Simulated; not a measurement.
# Single-point calculation of Cu32HO3 (part 1 of 2)

Cu32HO3 (defect cell, 36 atoms in the cell), computed with DFT PBE, scalar-relativistic, plane waves, PAW, spin-polarised.

The structure derives from a Materials Project entry.

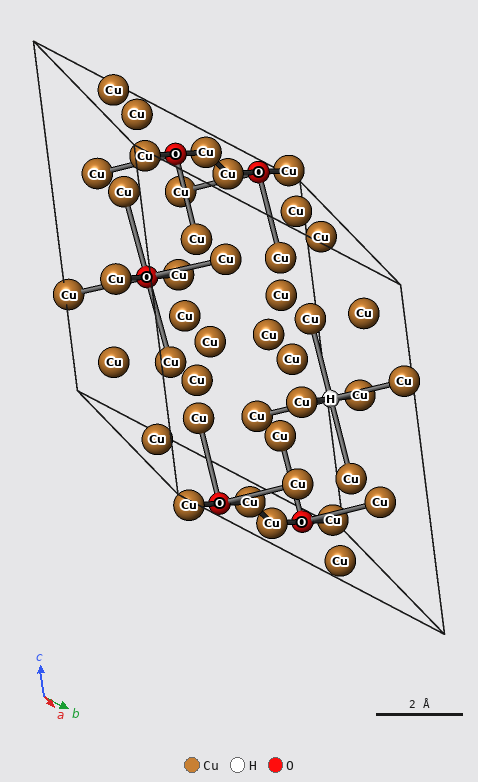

Figure 1. The input geometry (ball-and-stick view of the cell of the calculation, seen slightly off an axis). An atom can appear more than once, as a periodic image.

**Results in brief**

| quantity | value |
| --- | --- |
| outcome | converged |
| electrons treated | 627 |
| free energy | −213716.3203 eV |
| Fermi energy | 15.175 eV |
| gap on the k-point mesh | none (metallic) |
| net moment of the cell | 0.00 μB |
| integrated absolute moment | 0.00 μB |
| largest force (length of the vector) | 0.005 eV/Å |
| hardware | 4 threads of Arm Neoverse V1, 24 GiB of memory available, shared host |
| wall time | 4.5 min (CPU time 18 min) |
| peak memory | 4.1 GiB |

The program warns: some starting moments were not kept. The k-point mesh is coarse for a cell of this size, so the results may not be converged.

**Input file**
```yaml
crystal:
  lattice:
    - [6.175568, 0.0, -5.436576]
    - [-6.175568, 0.0, -5.436576]
    - [0.0, 6.31918, 5.436576]
  atoms:
    - { symbol: Cu, position: [0.1229079521, 0.8359978237, 0.4610159321] }
    - { symbol: Cu, position: [0.6251834028, 0.3382530693, 0.4610353215] }
    - { symbol: Cu, position: [0.6269063922, 0.8364703381, -0.038356067] }
    - { symbol: Cu, position: [0.1253838301, 0.3349322377, -0.0383368489] }
    - { symbol: Cu, position: [0.8729687191, 0.6632062036, 0.037605779] }
    - { symbol: Cu, position: [0.3745246185, 0.1647814888, 0.0375537176] }
    - { symbol: Cu, position: [0.377010016, 0.663739259, 0.5383510134] }
    - { symbol: Cu, position: [0.8747725727, 0.161535563, 0.5383415543] }
    - { symbol: Cu, position: [0.8744674757, 0.5875119329, 0.4617963256], spin: 0.2 }
    - { symbol: Cu, position: [0.3923217246, 0.0729582026, 0.4651077248] }
    - { symbol: Cu, position: [0.3901135652, 0.5774934449, -0.0325950047] }
    - { symbol: Cu, position: [0.8902614563, 0.0771145949, -0.0328269986] }
    - { symbol: Cu, position: [0.109567478, 0.9221974585, 0.0315881734] }
    - { symbol: Cu, position: [0.609483404, 0.4226299674, 0.0319070814] }
    - { symbol: Cu, position: [0.6255308124, 0.9122715052, 0.5376032235], spin: 0.2 }
    - { symbol: Cu, position: [0.1078060754, 0.426827732, 0.5344827709] }
    - { symbol: Cu, position: [0.7450122087, 0.7102356269, 0.7109674418], spin: 0.2 }
    - { symbol: Cu, position: [0.2431206112, 0.2015823308, 0.7220287344] }
    - { symbol: Cu, position: [0.250541273, 0.7041111467, 0.2269026683] }
    - { symbol: Cu, position: [0.7471956761, 0.2098027119, 0.226854151] }
    - { symbol: Cu, position: [1.0008815811, 0.9661262879, 0.7109613183], spin: 0.2 }
    - { symbol: Cu, position: [0.5206141346, 0.4791058739, 0.7220187193] }
    - { symbol: Cu, position: [0.5229033245, 0.9765310894, 0.2268579268] }
    - { symbol: Cu, position: [1.0172729851, 0.4797957675, 0.2268791001] }
    - { symbol: Cu, position: [0.7548518771, 0.7894449348, 0.2882898451], spin: 0.2 }
    - { symbol: Cu, position: [0.2568805719, 0.2981823997, 0.2772172092] }
    - { symbol: Cu, position: [0.2493398691, 0.795532241, 0.7724689412] }
    - { symbol: Cu, position: [0.752816223, 0.2900094063, 0.7725848488] }
    - { symbol: Cu, position: [0.4990513003, 0.5335902102, 0.2882868967], spin: 0.2 }
    - { symbol: Cu, position: [-0.0208355089, 0.0205181817, 0.2771393359] }
    - { symbol: Cu, position: [-0.0229210028, 0.5233104666, 0.772474701] }
    - { symbol: Cu, position: [0.4827213296, 0.0199308584, 0.772544134] }
    - { symbol: H, position: [0.7497910045, 0.7497066881, 0.4993799354], spin: 0.2 }
    - { symbol: O, position: [0.2497941161, 0.2496577148, 0.4993252148] }
    - { symbol: O, position: [0.2500661005, 0.7500498284, -1.67455e-05] }
    - { symbol: O, position: [0.7500357922, 0.2500097395, -0.0001084728] }
magnetization:
  spin_polarized: true
basis:
  ecutwfc: 420
  fft_grid_basis: typed
kpoints:
  mp_grid: { grid: [2, 2, 2] }
hamiltonian:
  xc: pbe
  pseudopotentials: { kind: paw }
scf:
  occupations: { method: gaussian, width: 0.05 }
output:
  forces: true
  stress: false
  eigenvalues: true
  bader: true
  write_density: true
  volumetric_format: npy
  populations: true
```

Launched with:
```bash
dft run input.yaml --threads 4 --pin off --max-ram 10240MiB --backend cpu --events-out ev --progress --plain --runs-dir out
```

**Log**
```
Engine: dft, aarch64-unknown-linux-gnu
Pseudopotentials: kind: paw
Pseudopotential: Cu, paw, valence charge 19, recommended cutoff 420 eV (normal), Cu.paw
Pseudopotential: H, paw, valence charge 1, recommended cutoff 420 eV (normal), H.paw
Pseudopotential: O, paw, valence charge 6, recommended cutoff 420 eV (normal), O.paw
Functional definition: PBE
  parameter kappa = 0.804
  parameter beta = 0.06672455060314922
  exchange = pbe_x(kappa = kappa, mu = beta*pi^2/3)
  correlation = pbe_c(beta = beta)
Crystal: 36 atoms, lattice volume = 424.320 Å³
Basis set: ecut = 420 eV, 8271 PW (Γ), exchange–correlation on 120×120×120 points (8 copies of the dense FFT grid, shifted against one another)
Bands: 378, of which v1, the nominal top of the filled ones, is band 314 counted from 1 (313 counted from 0)
Symmetry: 1 space group operations
Space group: P1 (ITA 1), of the structure as read, at distance tolerance 7.5e-5 Å
Magnetic group: BNS 1.1 (UNI 1), of the structure as read, at distance tolerance 7.5e-5 Å
k-points: 8
Non-local potential: Cu, projectors of the file, l = 0: 3, l = 1: 2, l = 2: 3, l = 3: 1
Non-local potential: H, projectors of the file, l = 0: 2, l = 1: 1
Non-local potential: O, projectors of the file, l = 0: 2, l = 1: 2, l = 2: 1
PAW form: soft (Blöchl's): semilocal exchange-correlation on the pseudo side does not see the compensation charge
PAW one-centre angular grid: Cu, 590 points (default); XC on 64 Gauss nodes
PAW one-centre angular grid: H, 110 points (default); XC on 64 Gauss nodes
PAW one-centre angular grid: O, 110 points (default); XC on 64 Gauss nodes
Initial density: superposition of atomic densities (chi_scale 0.1, normalization cell, long waves kept (reshape's long-wave potential 0.47 eV rms))
Starting moments: Σ|m| = 1.4 μB on 7 of 36 sites
Initial wavefunctions: pseudopotential atomic-orbital guess
Functional: x = pbe(κ = 0.804, μ = 0.2195149727645171), c = pbe(β = 0.06672455060314922)
SCF iter   1: F=—  HF=-213744.215044 eV  |F-HF|=—  |Δ(HF+E_count)|=         —  Δρ=1.02e-1 (↑1.02e-1 ↓9.94e-2)  dr2=2.11e2  dr2_m=4.21e-1  M=0.116 μB ∫|m|=0.218 μB  β_m=0.30  ethr=3.10e-3  ⟨swp⟩=4.1  Hψ=18141  notcnv=0  defer=93
preconditioner: auto → Kerker (q_TF=auto, 2.912 Å⁻¹)  [metal: Δε(μ)=0.007 eV  Ē_g=9.316 eV  σ=0.050 eV  W_gap=0.08  n_scr=164 (ndim 8)  ℏωp=34.7 eV  f_vac=0.000  D(μ)=19.78/eV (n_scr^D=164)]
spin=Collinear: Kerker preconditioning applied to the charge; magnetization (m = ρ↑ − ρ↓) channel mixes plain (no charge-response kernel on spin).
SCF iter   2: F=—  HF=-213725.786361 eV  |F-HF|=—  |Δ(HF+E_count)|=    1.84e1  Δρ=3.65e-2 (↑3.65e-2 ↓3.14e-2)  dr2=3.52e1  dr2_m=2.23e-1  M=0.038 μB ∫|m|=0.210 μB  β_m=0.30  ethr=3.10e-3  ⟨swp⟩=3.0  Hψ=12199  notcnv=0  defer=904
preconditioner: auto → Resta (q_TF=auto, 2.912 Å⁻¹)  ε∞=13.7  [insulator: Δε(μ)=0.073 eV  Ē_g=9.732 eV  σ=0.050 eV  W_gap=0.69  n_scr=164 (ndim 8)  ℏωp=34.7 eV  f_vac=0.000  D(μ)=6.77/eV (n_scr^D=34)  ε∞_Penn≈13.7]
spin=Collinear: Resta preconditioning applied to the charge; magnetization (m = ρ↑ − ρ↓) channel mixes plain (no charge-response kernel on spin).
SCF iter   3: F=—  HF=-213721.454852 eV  |F-HF|=—  |Δ(HF+E_count)|=    4.33e0  Δρ=3.00e-2 (↑3.00e-2 ↓3.00e-2)  dr2=2.85e1  dr2_m=1.24e-1  M=0.065 μB ∫|m|=0.132 μB  β_m=0.30  ethr=3.10e-3  ⟨swp⟩=2.8  Hψ=8262  notcnv=0  defer=898
SCF iter   4: F=—  HF=-213718.307188 eV  |F-HF|=—  |Δ(HF+E_count)|=    3.15e0  Δρ=1.55e-2 (↑1.55e-2 ↓1.43e-2)  dr2=8.13e0  dr2_m=6.61e-2  M=0.067 μB ∫|m|=0.111 μB  β_m=0.30  ethr=3.10e-3  ⟨swp⟩=2.4  Hψ=6446  notcnv=0  defer=898
SCF iter   5: F=—  HF=-213716.076243 eV  |F-HF|=—  |Δ(HF+E_count)|=    2.23e0  Δρ=1.46e-2 (↑1.46e-2 ↓1.45e-2)  dr2=1.96e0  dr2_m=3.62e-2  M=0.048 μB ∫|m|=0.088 μB  β_m=0.30  ethr=1.30e-3  ⟨swp⟩=2.2  Hψ=9846  notcnv=0  defer=906
SCF iter   6: F=—  HF=-213716.224648 eV  |F-HF|=—  |Δ(HF+E_count)|=   1.48e-1  Δρ=1.12e-2 (↑1.08e-2 ↓1.12e-2)  dr2=1.20e0  dr2_m=2.06e-2  M=0.035 μB ∫|m|=0.068 μB  β_m=0.30  ethr=3.12e-4  ⟨swp⟩=2.1  Hψ=6933  notcnv=0  defer=916
SCF iter   7: F=—  HF=-213716.335315 eV  |F-HF|=—  |Δ(HF+E_count)|=   1.11e-1  Δρ=7.53e-3 (↑7.40e-3 ↓7.53e-3)  dr2=5.52e-1  dr2_m=1.17e-2  M=0.026 μB ∫|m|=0.053 μB  β_m=0.30  ethr=1.91e-4  ⟨swp⟩=2.0  Hψ=5239  notcnv=0  defer=916
SCF iter   8: F=—  HF=-213716.264254 eV  |F-HF|=—  |Δ(HF+E_count)|=   7.11e-2  Δρ=1.96e-3 (↑1.70e-3 ↓1.96e-3)  dr2=1.89e-2  dr2_m=6.65e-3  M=0.018 μB ∫|m|=0.041 μB  β_m=0.30  ethr=8.80e-5  ⟨swp⟩=2.0  Hψ=8164  notcnv=0  defer=916
Mixer restart at iter 8: flushing history
spin-set hold released at iteration 8 (site moments contracting): the magnetisation degrees of freedom join the quasi-Newton model from the next iteration; the mixer history was flushed
SCF iter   9: F=—  HF=-213716.284334 eV  |F-HF|=—  |Δ(HF+E_count)|=   2.01e-2  Δρ=1.52e-3 (↑1.49e-3 ↓1.52e-3)  dr2=1.04e-2  dr2_m=3.76e-3  M=0.014 μB ∫|m|=0.032 μB  β_m=0.65  ethr=3.01e-6  ⟨swp⟩=2.0  Hψ=8048  notcnv=0  defer=916
SCF iter  10: F=—  HF=-213716.317703 eV  |F-HF|=—  |Δ(HF+E_count)|=   3.34e-2  Δρ=1.44e-3 (↑1.44e-3 ↓1.40e-3)  dr2=2.24e-2  dr2_m=6.40e-4  M=0.006 μB ∫|m|=0.016 μB  β_m=0.82  ethr=1.66e-6  ⟨swp⟩=2.1  Hψ=10701  notcnv=0  defer=912
SCF iter  11: F=—  HF=-213716.322646 eV  |F-HF|=—  |Δ(HF+E_count)|=   4.94e-3  Δρ=1.51e-3 (↑1.50e-3 ↓1.51e-3)  dr2=2.82e-2  dr2_m=5.80e-6  M=-0.001 μB ∫|m|=0.001 μB  β_m=0.73  ethr=1.66e-6  ⟨swp⟩=2.0  Hψ=10947  notcnv=0  defer=912
SCF iter  12: F=—  HF=-213716.320770 eV  |F-HF|=—  |Δ(HF+E_count)|=   1.88e-3  Δρ=7.09e-4 (↑7.06e-4 ↓7.09e-4)  dr2=5.81e-3  dr2_m=5.44e-7  M=-0.000 μB ∫|m|=0.001 μB  β_m=0.56  ethr=1.66e-6  ⟨swp⟩=2.0  Hψ=10750  notcnv=0  defer=912
SCF iter  13: F=—  HF=-213716.319892 eV  |F-HF|=—  |Δ(HF+E_count)|=   8.78e-4  Δρ=1.87e-4 (↑1.87e-4 ↓1.85e-4)  dr2=4.27e-4  dr2_m=1.57e-6  M=0.000 μB ∫|m|=0.001 μB  β_m=0.54  ethr=9.26e-7  ⟨swp⟩=2.0  Hψ=9933  notcnv=0  defer=912
SCF iter  14: F=—  HF=-213716.319913 eV  |F-HF|=—  |Δ(HF+E_count)|=   2.11e-5  Δρ=9.84e-5 (↑8.99e-5 ↓9.84e-5)  dr2=9.19e-5  dr2_m=2.61e-6  M=0.000 μB ∫|m|=0.001 μB  β_m=0.62  ethr=6.80e-8  ⟨swp⟩=2.0  Hψ=8105  notcnv=0  defer=912
SCF iter  15: F=—  HF=-213716.320330 eV  |F-HF|=—  |Δ(HF+E_count)|=   4.17e-4  Δρ=7.05e-5 (↑7.05e-5 ↓6.30e-5)  dr2=6.66e-5  dr2_m=6.74e-7  M=0.000 μB ∫|m|=0.001 μB  β_m=0.52  ethr=1.47e-8  ⟨swp⟩=2.0  Hψ=9900  notcnv=0  defer=912
SCF iter  16: F=—  HF=-213716.320317 eV  |F-HF|=—  |Δ(HF+E_count)|=   1.31e-5  Δρ=1.75e-5 (↑1.75e-5 ↓1.75e-5)  dr2=6.74e-6  dr2_m=5.97e-9  M=-0.000 μB ∫|m|=0.000 μB  β_m=0.61  ethr=1.06e-8  ⟨swp⟩=2.0  Hψ=8056  notcnv=0  defer=912
SCF iter  17: F=—  HF=-213716.320318 eV  |F-HF|=—  |Δ(HF+E_count)|=   9.17e-7  Δρ=3.27e-5 (↑3.27e-5 ↓3.10e-5)  dr2=1.35e-5  dr2_m=1.43e-8  M=-0.000 μB ∫|m|=0.000 μB  β_m=0.61  ethr=1.08e-9  ⟨swp⟩=2.1  Hψ=9531  notcnv=0  defer=912
SCF iter  18: F=—  HF=-213716.320316 eV  |F-HF|=—  |Δ(HF+E_count)|=   1.88e-6  Δρ=6.42e-6 (↑6.42e-6 ↓5.17e-6)  dr2=7.39e-7  dr2_m=1.89e-8  M=-0.000 μB ∫|m|=0.000 μB  β_m=0.78  ethr=1.08e-9  ⟨swp⟩=2.0  Hψ=7824  notcnv=0  defer=912
SCF iter  19: F=—  HF=-213716.320316 eV  |F-HF|=—  |Δ(HF+E_count)|=   4.20e-8  Δρ=8.22e-6 (↑7.46e-6 ↓8.22e-6)  dr2=7.50e-7  dr2_m=2.28e-9  M=-0.000 μB ∫|m|=0.000 μB  β_m=0.56  ethr=1.18e-10  ⟨swp⟩=2.0  Hψ=8093  notcnv=0  defer=912
SCF iter  20: F=—  HF=-213716.320316 eV  |F-HF|=—  |Δ(HF+E_count)|=   9.42e-8  Δρ=3.61e-6 (↑3.61e-6 ↓3.25e-6)  dr2=1.45e-7  dr2_m=2.58e-9  M=-0.000 μB ∫|m|=0.000 μB  β_m=0.46  ethr=1.18e-10  ⟨swp⟩=2.0  Hψ=7964  notcnv=0  defer=912
SCF iter  21: F=—  HF=-213716.320316 eV  |F-HF|=—  |Δ(HF+E_count)|=   1.93e-8  Δρ=1.13e-6 (↑8.92e-7 ↓1.13e-6)  dr2=5.89e-9  dr2_m=1.76e-9  M=-0.000 μB ∫|m|=0.000 μB  β_m=0.62  ethr=1.59e-11  ⟨swp⟩=9.1  Hψ=27924  notcnv=0
SCF iter  22: F=-213716.320316 eV  HF=-213716.320316 eV  |F-HF|=6.81e-9  |Δ(HF+E_count)|=   4.83e-9  Δρ=9.64e-7 (↑7.07e-7 ↓9.64e-7)  dr2=6.95e-9  dr2_m=3.87e-10  M=-0.000 μB ∫|m|=0.000 μB  ethr=1.00e-12  ⟨swp⟩=3.0  Hψ=13631  notcnv=0
SCF 1 converged in 22 iterations: F = -213716.320316 eV  dr2 = 6.95e-9
  greatest PAW one-centre occupation: 1.000 electrons in one spin orbital (limit 2), on the Cu atom at site 21 (counted from 0), in its partial waves of l = 0
```

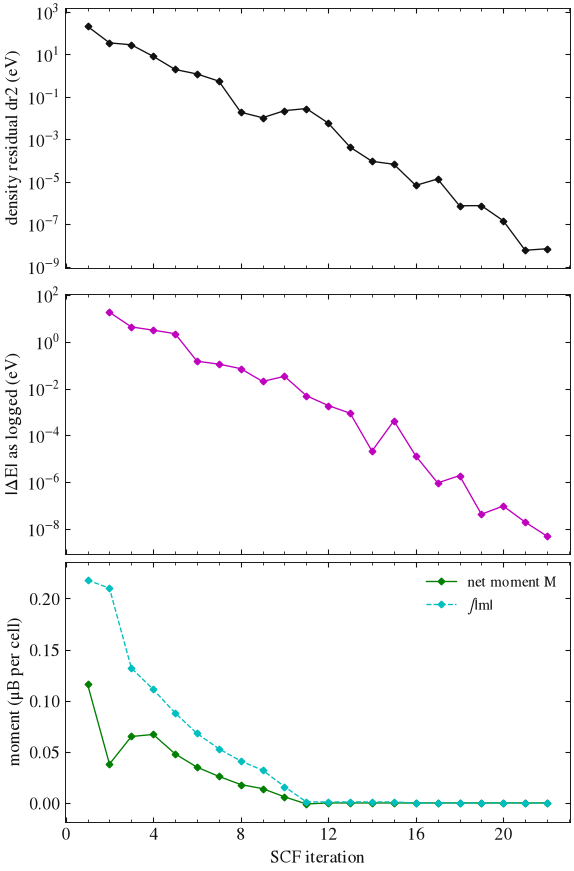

Figure 2. Convergence of the self-consistent field: density residual dr2, size of the energy change and magnetic moment against the SCF iteration. The residual falls unevenly and jumps up by a factor of two or more 2 times on the way down. The net moment goes from 0.1 to 0.0 μB per cell, and ∫|m| falls to zero.

```
WARN: the starting moments were not kept: the SCF closed with an absolute magnetisation of 1.8e-5 μB, where they sum to 1.4 μB in size (7 sites). That is at most 0.1 of that sum. Measured as dr2_m measures the in/out step, that magnetisation stands 3.9e-11 eV from none, at or under the dr2_threshold of 1.0e-7 eV: it is no larger than a step whose dr2_m would equal this threshold. The system may hold no moment; this SCF shows only that its start led to no more than that. To try another start: raise the starting moments (crystal.atoms[].spin, magnetization.per_species, magnetization.initial_magnetization, or on a non-collinear deck that types none of these the spinor_matrix: blocks that start its atoms; where the total moment is fixed, keep their sum and leave initial_magnetization as it is; typed ones take the place of any that the run laid by itself, positive ones on a crystal's lanthanoids without a Hubbard term where scf.initial_density.shell_occupations: [] is typed) or, if the notice of its spin-set hold's release reads "site moments contracting" or "site moments show no strong build", lengthen the hold (scf.mixing.spin_hold: { on: { confirm: 4 } }). Each may lead to a state that holds a moment. A second SCF, from the converged charge density, with the starting moments and any scf.initial_density.shell_occupations laid on it anew, would have followed, and was not run: the deck does not ask for one (magnetization.retry_lost_moments is false, the default). To let it run, set magnetization.retry_lost_moments: true and run the deck again, where that key's refused combinations let it; where memory then withholds it, that run's warning says so.
SCF converged after 22 iterations
Magnetization: -0.0000 μB (313.5000 up, 313.5000 down)
Absolute magnetization: 0.0000 μB (∫|ρ↑−ρ↓|, with the PAW one-centre terms)
Spin contamination: 0.0000 ħ² per cell (⟨S²⟩ above its minimum at these occupations)
Per-site moments (μB) at R_I (Å): [(-2.52993972623147e-8, 1.0201288139159461), (-2.5661640751257598e-8, 1.0200796562711554), (-5.019967981821489e-8, 1.0254949408946135), (-5.0093155222114264e-8, 1.025521335760655), (-5.0136735114049055e-8, 1.0253563848999883), (-5.077582467903528e-8, 1.025375254984757), (-2.573762549608591e-8, 1.020089048541558), (-2.5583478151465795e-8, 1.0201054849527862), (-1.1112701074525023e-6, 0.7373195086837722), (-3.972582518294961e-8, 0.8180829304509292), (1.0870123497227056e-8, 0.8008490049525964), (-9.843606795349423e-8, 0.8021972908629159), (1.1373290815094227e-8, 0.8006913830471103), (-9.746212239494634e-8, 0.8021358067599172), (-1.11151929035232e-6, 0.7374262639922363), (-4.171738373299302e-8, 0.8181788902070828), (-1.1254575056833612e-6, 0.8007361382638233), (8.893969639017963e-9, 0.8574762376603416), (-1.3779500746881547e-7, 0.8584772058988231), (-4.6989138842328026e-8, 0.851894479495194), (-1.1257194048919367e-6, 0.8008660900209789), (8.634729981557443e-9, 0.8576481483527025), (-1.3736329679562334e-7, 0.8584737308296172), (-4.711903751135772e-8, 0.8520049040744334), (-1.1264345568858297e-6, 0.7999228274408375), (1.061331417408034e-8, 0.8568721812182486), (-1.3513901137331152e-7, 0.8592954672429819), (-4.585142950715876e-8, 0.8525983029674066), (-1.1261655324009261e-6, 0.7997100991909671), (9.352748149543512e-9, 0.8568042321084243), (-1.365416400796358e-7, 0.85921496737617), (-4.598710743186213e-8, 0.8526116591976001), (-1.0424933646304441e-6, 0.7373195086837722), (1.5744833227405005e-7, 0.8180829304509292), (-2.0544690295304652e-7, 0.8006913830471103), (-4.007239829180793e-7, 0.8021358067599172)]
Free energy (F): -213716.320316 eV
Harris-Foulkes:  -213716.320316 eV  (|F-HF|=6.81e-9)
Internal energy: -213716.308138 eV  (E = F + TS)
E sigma→0 (E₀):  -213716.314227 eV
Entropy (-TS):   -0.012178 eV (-0.338 meV/atom)
Fermi energy:    15.174548 eV
--- Per-component energies (eV) ---
  E_band       = -12245.870866
  E_kinetic    = 10117.981627
  E_local      = -135819.549821  (includes V_loc(G=0)·N_el)
  E_nonlocal   = 12694.277877
  E_hartree    = 59701.689810
  E_xc         = -3076.252490
  E_vxc        = -3965.794279  (∫ρ·V_xc dr)
  E_paw        = -53746.247312  (= ΣΔE_a)
  E_vpaw       = -14676.189303  (= ΣTr[D̂ρ^β])
  E_aug_tail   = 0.014798  (compensation charges beyond the density's cutoff)
  E_ewald      = -103588.222627
  E_smearing   = -0.012178  (= −TS)
  E_closure    = -0.000000  (closes the sum)
  Σ components = -213716.320316   (vs F -213716.320316, Δ=0.00e0)
```
